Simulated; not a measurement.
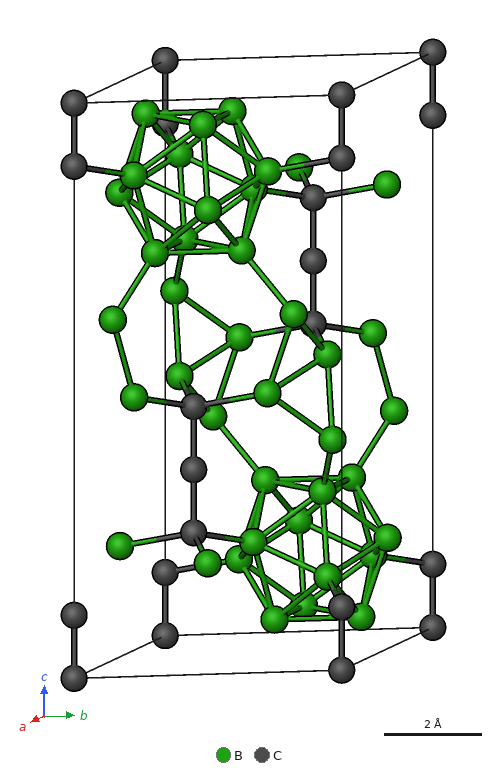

Ball-and-stick drawing of the structure, looking slightly off an axis. Atoms at the boundary of the conventional unit cell (the box) are drawn once for each face, edge or corner they touch.

The box has a = 5.633 Å, b = 5.633 Å, c = 12.075 Å, α = 90.00°, β = 90.00°, γ = 120.00°.

The composition is B₄C.

Which of the Bravais lattices applies?

Answer. Rhombohedral (trigonal R) lattice; the crystal system is trigonal.

What is the topology of the bonding, in broad terms?

Answer. The bonds build a three-dimensional framework.

It goes back to a structure listed in the Materials Project. Earlier steps of the study may have refined or changed the cell and positions. It went into a calculation with the program.

The r2SCAN single point behind this (15 atoms in its input) took 16 s on one NVIDIA H100 GPU, with 2 threads of AMD EPYC 7R13 (Zen 3). The host was shared with other jobs. The program was a development build.
